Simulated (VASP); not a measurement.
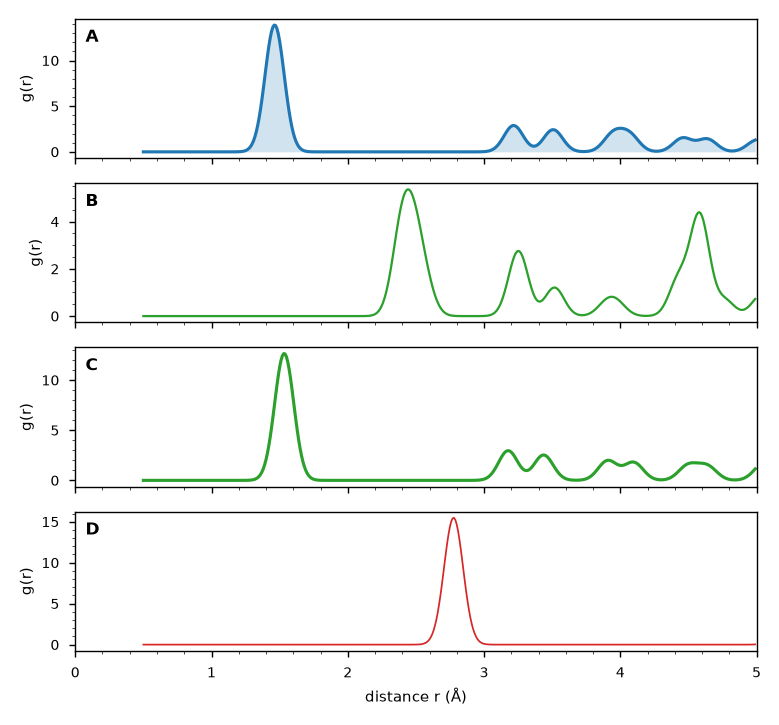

Element-resolved g(r), computed from the atomic positions of BPO4, each distance broadened by a Gaussian of σ = 0.07 Å. Structure used: the end point of a relaxation with VASP Kohn-Sham DFT of a periodic cell, PBE, VASP PAW PBE potentials, minimal, release 54 (VASP).

```
CELL_PARAMETERS angstrom
4.42738 0.00000 0.00000
0.00000 4.42738 0.00000
0.00000 0.00000 6.72416
ATOMIC_POSITIONS crystal
P 0.00000 0.00000 0.00000
O 0.24160 0.63202 0.37300
O 0.86798 0.74160 0.12700
O 0.75840 0.36798 0.37300
O 0.13202 0.25840 0.12700
B 0.00000 0.50000 0.25000
P 0.50000 0.50000 0.50000
O 0.74160 0.13202 0.87300
O 0.36798 0.24160 0.62700
O 0.25840 0.86798 0.87300
O 0.63202 0.75840 0.62700
B 0.50000 0.00000 0.75000
```

Assign each lettered curve to its atom pair.

Answer. panel A is O–B (first distance 1.47 Å); panel B is O–O (first distance 2.39 Å); panel C is P–O (first distance 1.54 Å); panel D is P–B (first distance 2.78 Å).

Give the first two coordination shells of each pair (distances closer than 0.12 Å counted as one shell; neighbours averaged over all atoms of the first element).

Answer.
```
pair  first shell (Å)  neighbours in it  second shell (Å)  neighbours in the second
 O–B             1.47         1 B per O              3.22                         1
 O–O        2.39–2.57         6 O per O         3.24–3.27                         4
 P–O             1.54         4 O per P              3.18                         4
 P–B             2.78         4 B per P  beyond the range                         –
```

Time and hardware: the PBE cell relaxation behind this (6 atoms in its input) needed 20 min on one MPI rank of AMD EPYC 9R45 (Zen 5). Command: `mpirun -np 1 vasp_std > vasp.out`. The host was shared with other jobs.
